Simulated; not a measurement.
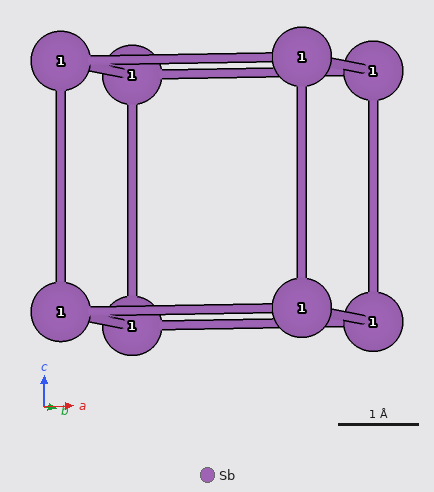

**Figure 1.** The input geometry (ball-and-stick view of the cell of the calculation, seen at an oblique angle; atoms are numbered from 1 in the order of the input).

Run report: Sb, geometry relaxation

- system: Sb (1 atom in the cell)
- method: DFT, PBE, paw_fr, spin-orbit coupling

The structure derives from an entry of the Crystallography Open Database. Figures and captions count atoms from 1; the log counts them from 0 in places.

### The input
```yaml
crystal:
  lattice:
    - [3.16, 0.0, 0.0]
    - [0.0, 3.16, 0.0]
    - [0.0, 0.0, 3.16]
  atoms:
    - { symbol: Sb, position: [0.0, 0.0, 0.0] }
basis:
  ecutwfc: 420
kpoints:
  mp_grid: { grid: [14, 14, 14] }
hamiltonian:
  xc: pbe
  pseudopotentials: { kind: paw_fr }
scf:
  occupations: { method: tetrahedron_uncorrected }
output:
  forces: true
  eigenvalues: true
  stress: true
relax:
  adjacent_minimum: "off"
  f_tol: 0.005
  max_steps: 80
  cell: { stress_tol: 0.05 }
magnetization:
  noncollinear: true
  spin_orbit: true
```

Run on 4 threads of an x86-64 CPU, shared host.

Run as:
```bash
dft run input.yaml --threads 4 --pin off --max-ram 9216MiB --backend cpu --events-out ev --progress --plain --runs-dir out
```

### Log
```
Warning: relax: with tetrahedron occupations the Hellmann–Feynman forces and the energy need not agree along the walk (scf.occupations.method in the input reference, under Limitations); prefer a smearing scheme for the relaxation and re-run the relaxed geometry with tetrahedron occupations for the final energies/DOS
Engine: dft, x86_64-unknown-linux-gnu
Pseudopotentials: kind: paw_fr
Pseudopotential: Sb, paw_fr, valence charge 15, recommended cutoff 420 eV (normal), Sb.paw#standard-fr
Functional definition: PBE
  parameter kappa = 0.804
  parameter beta = 0.06672455060314922
  exchange = pbe_x(kappa = kappa, mu = beta*pi^2/3)
  correlation = pbe_c(beta = beta)
non-collinear run that drives no moment, with spin-orbit: no starting moment large enough to seed its density (crystal.atoms[].spin), no starting occupations that ask for one, no magnetisation constraint and no magnetic field, so the semilocal B_xc is pinned to zero
Crystal: 1 atoms, lattice volume = 31.554 Å³
Basis set: ecut = 420 eV, 619 PW (Γ), exchange–correlation on 48×48×48 points (8 copies of the dense FFT grid, shifted against one another)
Bands: 24, of which v1, the nominal top of the filled ones, is band 15 counted from 1 (14 counted from 0)
Symmetry: 48 space group operations + 48 with time reversal
Magnetic group: BNS 221.93 (UNI 1595), of the structure as read, at distance tolerance 3.2e-5 Å
k-points: 120 of 2744
Projection manifold: j_resolved (fully-relativistic pseudo-atomic orbitals)
Non-local potential: Sb, projectors of the file, l = 0: 2, l = 1: 4, l = 2: 4, l = 3: 4
PAW form: soft (Blöchl's): semilocal exchange-correlation on the pseudo side does not see the compensation charge
PAW one-centre angular grid: Sb, 590 points (default); XC on 96 Gauss nodes
Initial density: superposition of atomic densities (chi_scale 0.1, normalization cell)
Initial wavefunctions: pseudopotential atomic-orbital guess
Functional: x = pbe(κ = 0.804, μ = 0.2195149727645171), c = pbe(β = 0.06672455060314922)
SCF iter   1: F=—  HF=-6486.761308 eV  |F-HF|=—  |Δ(HF+E_count)|=         —  Δρ=1.07e-2  dr2=2.81e-2  dr2_m=0.00e0 (ungated)  ethr=3.10e-3  |M|=0.00e0 ∫|m|=0.00e0 μB  |m|>n=0.0e0 m-floor=0.0e0 τ_xc=0.0e0  β_m=0.30  ⟨swp⟩=9.7  Hψ=9578  notcnv=0
preconditioner: auto → none  [metal: no gap  n_scr=6 (ndim 8)  ℏωp=14.8 eV  f_vac=0.000  sad-step TF]
SCF iter   2: F=—  HF=-6486.762761 eV  |F-HF|=—  |Δ(HF+E_count)|=   1.45e-3  Δρ=8.66e-3  dr2=1.91e-2  dr2_m=0.00e0 (ungated)  ethr=1.87e-4  |M|=0.00e0 ∫|m|=0.00e0 μB  |m|>n=0.0e0 m-floor=0.0e0 τ_xc=0.0e0  β_m=0.50  ⟨swp⟩=1.6  Hψ=2015  notcnv=0  defer=302
SCF iter   3: F=—  HF=-6486.766871 eV  |F-HF|=—  |Δ(HF+E_count)|=   4.11e-3  Δρ=2.87e-3  dr2=2.28e-3  dr2_m=0.00e0 (ungated)  ethr=1.27e-4  |M|=0.00e0 ∫|m|=0.00e0 μB  |m|>n=0.0e0 m-floor=0.0e0 τ_xc=0.0e0  β_m=0.49  ⟨swp⟩=2.6  Hψ=2382  notcnv=0  defer=350
SCF iter   4: F=—  HF=-6486.766997 eV  |F-HF|=—  |Δ(HF+E_count)|=   1.27e-4  Δρ=1.57e-3  dr2=9.83e-4  dr2_m=0.00e0 (ungated)  ethr=1.52e-5  |M|=0.00e0 ∫|m|=0.00e0 μB  |m|>n=0.0e0 m-floor=0.0e0 τ_xc=0.0e0  β_m=0.74  ⟨swp⟩=1.8  Hψ=1365  notcnv=0  defer=432
SCF iter   5: F=—  HF=-6486.766538 eV  |F-HF|=—  |Δ(HF+E_count)|=   4.59e-4  Δρ=6.26e-4  dr2=1.34e-4  dr2_m=0.00e0 (ungated)  ethr=6.56e-6  |M|=0.00e0 ∫|m|=0.00e0 μB  |m|>n=0.0e0 m-floor=0.0e0 τ_xc=0.0e0  β_m=0.83  ⟨swp⟩=3.0  Hψ=2713  notcnv=0  defer=432
SCF iter   6: F=—  HF=-6486.766474 eV  |F-HF|=—  |Δ(HF+E_count)|=   6.39e-5  Δρ=1.82e-4  dr2=1.06e-5  dr2_m=0.00e0 (ungated)  ethr=8.96e-7  |M|=0.00e0 ∫|m|=0.00e0 μB  |m|>n=0.0e0 m-floor=0.0e0 τ_xc=0.0e0  β_m=0.88  ⟨swp⟩=2.1  Hψ=2415  notcnv=0  defer=432
SCF iter   7: F=—  HF=-6486.766467 eV  |F-HF|=—  |Δ(HF+E_count)|=   7.22e-6  Δρ=8.07e-6  dr2=1.34e-8  dr2_m=0.00e0 (ungated)  ethr=6.67e-10  |M|=0.00e0 ∫|m|=0.00e0 μB  |m|>n=0.0e0 m-floor=0.0e0 τ_xc=0.0e0  β_m=0.94  ⟨swp⟩=3.4  Hψ=6016  notcnv=0
SCF iter   8: F=-6486.766467 eV  HF=-6486.766467 eV  |F-HF|=7.82e-11  |Δ(HF+E_count)|=   2.58e-9  Δρ=4.00e-7  dr2=6.23e-11  dr2_m=0.00e0 (ungated)  ethr=8.90e-11  |M|=0.00e0 ∫|m|=0.00e0 μB  |m|>n=0.0e0 m-floor=0.0e0 τ_xc=0.0e0  ⟨swp⟩=2.0  Hψ=4828  notcnv=0
SCF 1 converged in 8 iterations: F = -6486.766467 eV  dr2 = 6.23e-11
  greatest PAW one-centre occupation: 0.995 electrons in one spin orbital (limit 2), on the Sb atom at site 0 (counted from 0), in its partial waves of l = 2
relax step   1: F+E_penalty+E_count = -6486.76646685 eV  Δ(F+E_penalty+E_count) = +0.000e0 eV  max|allowed force component| = 0.000e0 eV/Å  Δτ_max = 0.0000 Å  P = -1.971 GPa  Ω = 31.554 Å³  (8 SCF iters, dr2 threshold 1.00e-7 eV, accepted)
Crystal: 1 atoms, lattice volume = 29.933 Å³
Basis set: ecut = 420 eV, 587 PW (Γ), exchange–correlation on 48×48×48 points (8 copies of the dense FFT grid, shifted against one another)
Projection manifold: j_resolved (fully-relativistic pseudo-atomic orbitals)
Initial density: handed on by an earlier stage of this run
Initial wavefunctions: those handed on with the density
iter 1 solved again at ethr=2.71e-6 eV; its pass at ethr=3.10e-3 eV (dr2=4.06e-4 eV) is discarded
SCF iter   1: F=—  HF=-6486.774190 eV  |F-HF|=—  |Δ(HF+E_count)|=         —  Δρ=1.06e-3  dr2=3.81e-4  dr2_m=0.00e0 (ungated)  ethr=2.71e-6  |M|=0.00e0 ∫|m|=0.00e0 μB  |m|>n=0.0e0 m-floor=0.0e0 τ_xc=0.0e0  β_m=0.30  ⟨swp⟩=4.0  Hψ=9786  notcnv=0
preconditioner: auto → none  [metal: no gap  n_scr=6 (ndim 8)  ℏωp=15.2 eV  f_vac=0.001]
SCF iter   2: F=—  HF=-6486.774226 eV  |F-HF|=—  |Δ(HF+E_count)|=   3.65e-5  Δρ=7.41e-4  dr2=1.82e-4  dr2_m=0.00e0 (ungated)  ethr=2.54e-6  |M|=0.00e0 ∫|m|=0.00e0 μB  |m|>n=0.0e0 m-floor=0.0e0 τ_xc=0.0e0  β_m=0.64  ⟨swp⟩=1.5  Hψ=1519  notcnv=0
SCF iter   3: F=—  HF=-6486.774275 eV  |F-HF|=—  |Δ(HF+E_count)|=   4.88e-5  Δρ=5.94e-5  dr2=4.98e-7  dr2_m=0.00e0 (ungated)  ethr=1.21e-6  |M|=0.00e0 ∫|m|=0.00e0 μB  |m|>n=0.0e0 m-floor=0.0e0 τ_xc=0.0e0  β_m=0.63  ⟨swp⟩=2.3  Hψ=2125  notcnv=0
SCF iter   4: F=—  HF=-6486.774274 eV  |F-HF|=—  |Δ(HF+E_count)|=   5.26e-7  Δρ=1.78e-5  dr2=5.46e-8  dr2_m=0.00e0 (ungated)  ethr=6.67e-10  |M|=0.00e0 ∫|m|=0.00e0 μB  |m|>n=0.0e0 m-floor=0.0e0 τ_xc=0.0e0  β_m=0.79  ⟨swp⟩=4.8  Hψ=4526  notcnv=0
SCF iter   5: F=-6486.774274 eV  HF=-6486.774274 eV  |F-HF|=1.53e-9  |Δ(HF+E_count)|=   3.31e-8  Δρ=2.01e-6  dr2=1.84e-9  dr2_m=0.00e0 (ungated)  ethr=3.64e-10  |M|=0.00e0 ∫|m|=0.00e0 μB  |m|>n=0.0e0 m-floor=0.0e0 τ_xc=0.0e0  ⟨swp⟩=2.2  Hψ=6134  notcnv=0
SCF 2 converged in 5 iterations: F = -6486.774274 eV  dr2 = 1.84e-9
relax step   2: F+E_penalty+E_count = -6486.77427439 eV  Δ(F+E_penalty+E_count) = -7.808e-3 eV  max|allowed force component| = 0.000e0 eV/Å  Δτ_max = 0.0000 Å  P = +0.624 GPa  Ω = 29.933 Å³  energy of the carried Pulay correction = +3.208e-4 eV  (5 SCF iters, dr2 threshold 1.00e-7 eV, accepted)
Crystal: 1 atoms, lattice volume = 30.307 Å³
Projection manifold: j_resolved (fully-relativistic pseudo-atomic orbitals)
iter 1 solved again at ethr=3.99e-7 eV; its pass at ethr=3.10e-3 eV (dr2=5.99e-5 eV) is discarded
SCF iter   1: F=—  HF=-6486.774858 eV  |F-HF|=—  |Δ(HF+E_count)|=         —  Δρ=2.58e-4  dr2=2.25e-5  dr2_m=0.00e0 (ungated)  ethr=3.99e-7  |M|=0.00e0 ∫|m|=0.00e0 μB  |m|>n=0.0e0 m-floor=0.0e0 τ_xc=0.0e0  β_m=0.30  ⟨swp⟩=4.7  Hψ=9788  notcnv=0
preconditioner: auto → none  [metal: no gap  n_scr=6 (ndim 8)  ℏωp=15.1 eV  f_vac=0.004]
SCF iter   2: F=—  HF=-6486.774861 eV  |F-HF|=—  |Δ(HF+E_count)|=   2.70e-6  Δρ=1.81e-4  dr2=1.09e-5  dr2_m=0.00e0 (ungated)  ethr=1.50e-7  |M|=0.00e0 ∫|m|=0.00e0 μB  |m|>n=0.0e0 m-floor=0.0e0 τ_xc=0.0e0  β_m=0.64  ⟨swp⟩=1.9  Hψ=1672  notcnv=0
SCF iter   3: F=-6486.774864 eV  HF=-6486.774864 eV  |F-HF|=1.44e-8  |Δ(HF+E_count)|=   3.39e-6  Δρ=1.41e-5  dr2=2.50e-8  dr2_m=0.00e0 (ungated)  ethr=6.67e-10  |M|=0.00e0 ∫|m|=0.00e0 μB  |m|>n=0.0e0 m-floor=0.0e0 τ_xc=0.0e0  ⟨swp⟩=3.7  Hψ=6046  notcnv=0
SCF 3 converged in 3 iterations: F = -6486.774864 eV  dr2 = 2.50e-8
relax step   3: F+E_penalty+E_count = -6486.77486391 eV  Δ(F+E_penalty+E_count) = -5.895e-4 eV  max|allowed force component| = 0.000e0 eV/Å  Δτ_max = 0.0000 Å  P = -0.047 GPa  Ω = 30.307 Å³  energy of the carried Pulay correction = +2.452e-4 eV  (3 SCF iters, dr2 threshold 1.00e-7 eV, accepted)
Projection manifold: j_resolved (fully-relativistic pseudo-atomic orbitals)
Initial wavefunctions: pseudopotential atomic-orbital guess (no wavefunctions were taken with the density)
iter 1 solved again at ethr=1.18e-6 eV; its pass at ethr=3.10e-3 eV (dr2=1.77e-4 eV) is discarded
SCF iter   1: F=—  HF=-6486.774597 eV  |F-HF|=—  |Δ(HF+E_count)|=         —  Δρ=3.56e-5  dr2=4.38e-8  dr2_m=0.00e0 (ungated)  ethr=1.18e-6  |M|=0.00e0 ∫|m|=0.00e0 μB  |m|>n=0.0e0 m-floor=0.0e0 τ_xc=0.0e0  β_m=0.30  ⟨swp⟩=4.2  Hψ=13778  notcnv=0
eigensolver tolerance schedule: the retry pair's looser diagonalisation over-reported the residual by 4044.93 of it (diagonalisation noise at an unbounded share of the residual, at the tolerance the schedule requests for it); recorded, not acted on — ethr = c·dr2/N_el stays at c = 1.0e-1
preconditioner: auto → none  [metal: no gap  n_scr=6 (ndim 8)  ℏωp=15.1 eV  f_vac=0.002]
SCF iter   2: F=—  HF=-6486.774599 eV  |F-HF|=—  |Δ(HF+E_count)|=   1.02e-6  Δρ=2.50e-5  dr2=2.21e-8  dr2_m=0.00e0 (ungated)  ethr=2.92e-10  |M|=0.00e0 ∫|m|=0.00e0 μB  |m|>n=0.0e0 m-floor=0.0e0 τ_xc=0.0e0  β_m=0.65  ⟨swp⟩=3.6  Hψ=3518  notcnv=0
SCF iter   3: F=—  HF=-6486.774599 eV  |F-HF|=—  |Δ(HF+E_count)|=   1.27e-7  Δρ=7.83e-7  dr2=1.43e-10  dr2_m=0.00e0 (ungated)  ethr=1.47e-10  |M|=0.00e0 ∫|m|=0.00e0 μB  |m|>n=0.0e0 m-floor=0.0e0 τ_xc=0.0e0  β_m=0.68  ⟨swp⟩=4.1  Hψ=3380  notcnv=0
SCF iter   4: F=—  HF=-6486.774599 eV  |F-HF|=—  |Δ(HF+E_count)|=  1.64e-11  Δρ=3.58e-7  dr2=1.65e-11  dr2_m=0.00e0 (ungated)  ethr=1.00e-12  |M|=0.00e0 ∫|m|=0.00e0 μB  |m|>n=0.0e0 m-floor=0.0e0 τ_xc=0.0e0  β_m=0.73  ⟨swp⟩=5.8  Hψ=5546  notcnv=0
SCF iter   5: F=-6486.774599 eV  HF=-6486.774599 eV  |F-HF|=0.00e0  |Δ(HF+E_count)|=  5.46e-12  Δρ=8.96e-8  dr2=1.10e-12  dr2_m=0.00e0 (ungated)  ethr=1.00e-12  |M|=0.00e0 ∫|m|=0.00e0 μB  |m|>n=0.0e0 m-floor=0.0e0 τ_xc=0.0e0  ⟨swp⟩=5.0  Hψ=4979  notcnv=0
SCF 4 converged in 5 iterations: F = -6486.774599 eV  dr2 = 1.10e-12
relax step   4: F+E_penalty+E_count = -6486.77459865 eV  Δ(F+E_penalty+E_count) = +2.653e-4 eV  max|allowed force component| = 0.000e0 eV/Å  Δτ_max = 0.0000 Å  P = -0.043 GPa  Ω = 30.307 Å³  stress off target by 4.34e-2 GPa  SCF on the basis re-selected at this cell (its energy is not comparable with the rows above)  (5 SCF iters)
```

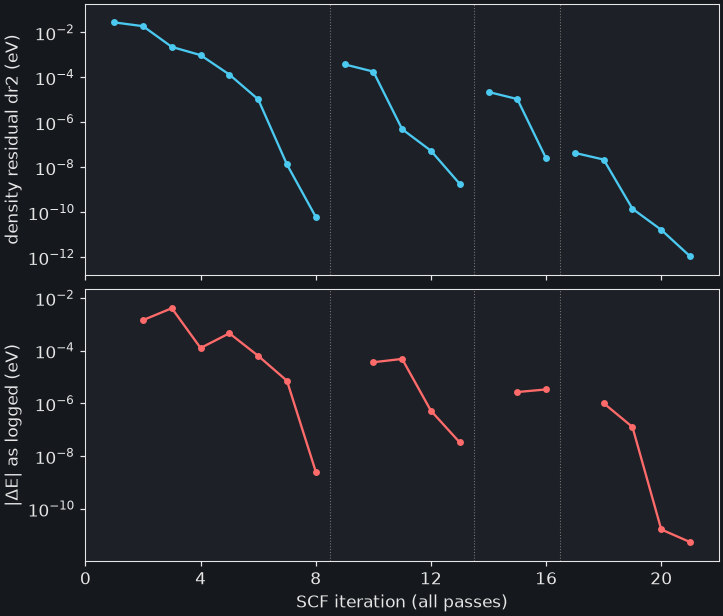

**Figure 2.** Convergence of the self-consistent field: density residual dr2 and size of the energy change against the SCF iteration. The dotted lines part the SCF passes of the relaxation: geometry steps, rejected trials and re-solves on a re-selected basis. The passes take 8, 5, 3 and 5 iterations.

```
basis re-selected at this cell: Δ(F+E_penalty+E_count) = +2.653e-4 eV, ΔP = +0.004 GPa vs the last step (what re-selecting the basis moved, of the pressure what is left beyond the Pulay correction that the steps carried, after the strain that the cell walked since its last selection, with what the two solves' SCF thresholds leave and, on support functions, any second-order correction that the steps lacked; it is no measure of the basis error at this ecutwfc). This SCF's stress stands 4.34e-2 GPa from its target on what of the cell is left free (relax.cell.stress_tol is 5.00e-2 GPa) and its largest allowed force component is 0.00e0 eV/Å (relax.f_tol is 5.00e-3 eV/Å): within both
SCF converged after 5 iterations
Magnetization: |M| = 0.0000 μB,  M = (+0.0000, +0.0000, +0.0000) μB
Absolute magnetization: 0.0000 μB (∫|m|)
  site 0: m = (+0.0000, +0.0000, +0.0000) μB, |m| = 0.0000 μB  (R = 1.29 Å)
Free energy (F): -6486.774599 eV
Harris-Foulkes:  -6486.774599 eV  (|F-HF|=0.00e0)
Internal energy: -6486.774599 eV  (E = F + TS)
E sigma→0 (E₀):  -6486.774599 eV
Fermi energy:    9.728895 eV
--- Per-component energies (eV) ---
  E_band       = -169.670330
  E_kinetic    = 206.588319
  E_local      = -1582.431380  (includes V_loc(G=0)·N_el)
  E_nonlocal   = 362.509824
  E_hartree    = 717.049280
  E_xc         = -138.379113
  E_vxc        = -96.052980  (∫ρ·V_xc dr)
  E_paw        = -4577.894926  (= ΣΔE_a)
  E_vpaw       = -494.382685  (= ΣTr[D̂ρ^β])
  E_aug_tail   = -0.000002  (compensation charges beyond the density's cutoff)
  E_ewald      = -1474.216602
  E_smearing   = -0.000000  (= −TS)
  E_closure    = 0.000000  (closes the sum)
  Σ components = -6486.774599   (vs F -6486.774599, Δ=0.00e0)
--- Forces (eV/Å), atoms counted from 1 ---
  atom   1  Sb    -0.00000000    -0.00000000     0.00000000
  max |Σ_I F_I| component: 9.20e-31 eV/Å
--- Stress (GPa, compression-positive) ---
       -0.043351      -0.000000       0.000000
       -0.000000      -0.043351       0.000000
        0.000000       0.000000      -0.043351
  P = ⅓ Tr σ = -0.0434 GPa (-0.434 kbar)
--- Band table (eV; the first three rows and the last of 120) ---
  k-point 0: bands = ["-20.0444", "-20.0444", "-20.0444", "-20.0444", "-18.8301", "-18.8301", "-18.8301", "-18.8301", "-18.7308", "-18.7308", "-2.5188", "-2.5188", "12.3348", "12.3348", "13.2527", "13.2527", "13.2527", "13.2527", "16.8367", "16.8367", "16.8367", "16.8367", "17.9092", "17.9092"]
  k-point 1: bands = ["-20.0446", "-20.0446", "-20.0423", "-20.0423", "-18.8302", "-18.8302", "-18.8269", "-18.8269", "-18.7322", "-18.7322", "-2.4460", "-2.4460", "11.8467", "11.8467", "12.8840", "12.8840", "13.3259", "13.3259", "16.8984", "16.8984", "17.3749", "17.3749", "18.4892", "18.4892"]
  k-point 2: bands = ["-20.0450", "-20.0450", "-20.0363", "-20.0363", "-18.8306", "-18.8306", "-18.8179", "-18.8179", "-18.7361", "-18.7361", "-2.2296", "-2.2296", "10.2950", "10.2950", "12.9532", "12.9532", "13.5401", "13.5401", "17.0831", "17.0831", "17.7424", "17.7424", "20.3749", "20.3749"]
  k-point 119: bands = ["-20.0044", "-20.0044", "-20.0044", "-20.0044", "-18.8244", "-18.8244", "-18.7186", "-18.7186", "-18.7186", "-18.7186", "5.1282", "5.1282", "7.6337", "7.6337", "8.3960", "8.3960", "8.3960", "8.3960", "14.6317", "14.6317", "14.6317", "14.6317", "14.6909", "14.6909"]
--- Relaxed structure (3 steps of the walk, 3 accepted, 1 SCFs on fresh bases) ---
  F+E_penalty+E_count = -6486.77459865 eV   max|allowed force component| = 0.000e0 eV/Å   (the final SCF, on the basis selected at the relaxed cell)
  cell:  # Å, volume = 30.3071 Å³
    - [3.1177974457611897, -1.3040150665121908e-34, -6.419766481290785e-34]
    - [-1.3040150665121908e-34, 3.1177974457611897, 0.0]
    - [-6.419766481290785e-34, 0.0, 3.1177974457611897]
  atoms:
    - { symbol: Sb, position: [0.0, 0.0, 0.0] }
```

### Trajectory as extended XYZ (Å, eV, eV/Å), 4 frames, from step=1 to step=4
```
1
Lattice="3.1600 0.0000 0.0000 0.0000 3.1600 0.0000 0.0000 0.0000 3.1600" Properties=species:S:1:pos:R:3:forces:R:3 step=1 energy=-6486.76647 pressure_GPa=-1.97
Sb    0.0000    0.0000    0.0000    0.0000   0.0000   0.0000
1
Lattice="3.1049 0.0000 0.0000 0.0000 3.1049 0.0000 0.0000 0.0000 3.1049" Properties=species:S:1:pos:R:3:forces:R:3 step=2 energy=-6486.77427 pressure_GPa=0.62
Sb    0.0000    0.0000    0.0000    0.0000   0.0000   0.0000
1
Lattice="3.1178 0.0000 0.0000 0.0000 3.1178 0.0000 0.0000 0.0000 3.1178" Properties=species:S:1:pos:R:3:forces:R:3 step=3 energy=-6486.77486 pressure_GPa=-0.05
Sb    0.0000    0.0000    0.0000    0.0000   0.0000   0.0000
1
Lattice="3.1178 0.0000 0.0000 0.0000 3.1178 0.0000 0.0000 0.0000 3.1178" Properties=species:S:1:pos:R:3:forces:R:3 step=4 energy=-6486.77460 pressure_GPa=-0.04
Sb    0.0000    0.0000    0.0000    0.0000   0.0000   0.0000
```

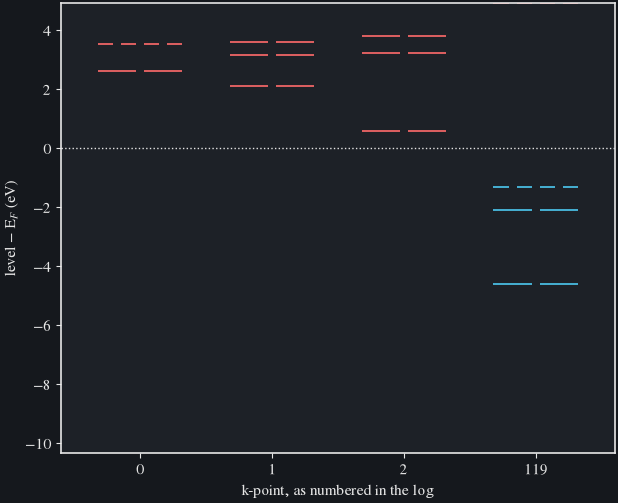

**Figure 3.** Kohn–Sham levels near the Fermi level (dotted) at the few k-points that the log prints; levels within 0.02 eV of each other stand side by side. The system is metallic on the full mesh.

### Summary

```tsv
quantity	value
outcome	converged
space group (tolerance 0.01 Å)	Pm-3m (221)
electrons treated	15
free energy	−6486.7746 eV
Fermi energy	9.729 eV
gap on the k-point mesh	none (metallic)
net moment of the cell	0.00 μB
integrated absolute moment	0.00 μB
pressure	−0.04 GPa
final volume	30.31 Å³
largest force (length of the vector) at the end	under 0.001 eV/Å
final cell	a = 3.118 Å, b = 3.118 Å, c = 3.118 Å, α = 90.00°, β = 90.00°, γ = 90.00°
wall time	11 s (CPU time 36 s)
peak memory	0.57 GiB
```

### Notes

Settings noted for this run: scf.occupations.width removed; scf.occupations.method set to tetrahedron_uncorrected (from gaussian); hamiltonian.pseudopotentials set to {"kind": "paw_fr"}; magnetization set to {"noncollinear": true, "spin_orbit": true}.
